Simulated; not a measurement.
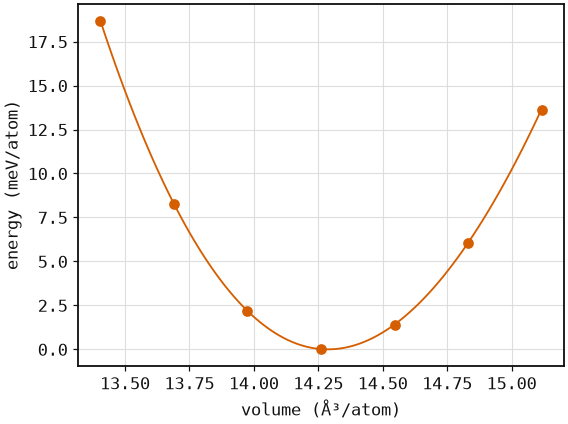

Plotted: energy against volume for BeS, space group F-43m (No. 216).

The given structure:
```
CELL_PARAMETERS angstrom
0.00000 2.42500 2.42500
2.42500 0.00000 2.42500
2.42500 2.42500 0.00000
ATOMIC_POSITIONS crystal
S 0.75000 0.75000 0.75000
Be 0.00000 0.00000 0.00000
```

Method: plane-wave DFT, no spin polarisation; energies at scaled volumes of the given cell, shape and fractions fixed, counted from the fit's minimum, third-order Birch-Murnaghan fit. Level: PBE0.

- k mesh: 6×6×6
- occupations: Fermi–Dirac
- smearing width: 0.05 eV
- potentials: built-in PAW
- wave cutoff: 420 eV
- density cutoff: 1680 eV

This calculation gives: equilibrium volume 14.29 Å³/atom and bulk modulus 99.4 GPa.

Now Be is replaced by Hg on all its sites, which gives HgS in the same structure. What happens?

The equilibrium volume rises from 14.29 to 25.93 Å³/atom (+81 %) and the bulk modulus falls from 99.4 to 60.1 GPa (−40 %).

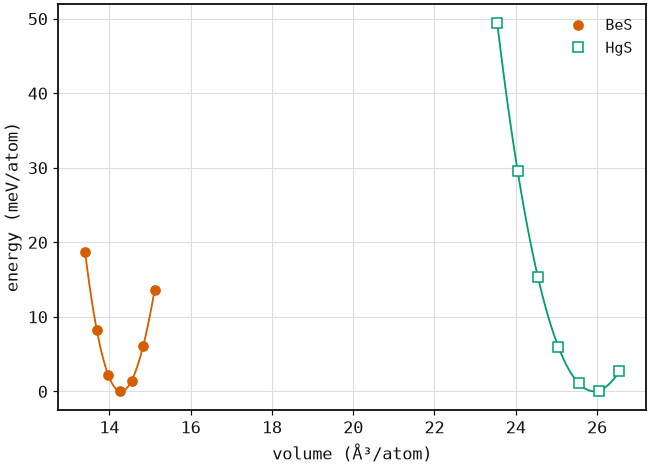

The two results together.

For HgS, limits of the calculation: spin-orbit coupling left out, heavy elements.

V0 and the bulk modulus come from third-order Birch–Murnaghan fits.

Of two timed runs behind this (PBE0 equation of state; inputs of 2 atoms), the shorter needed 39 s of wall time and the longer 92 s, on 2 threads of AMD EPYC 7R13 (Zen 3). The hosts were shared with other jobs. The program was a development build.
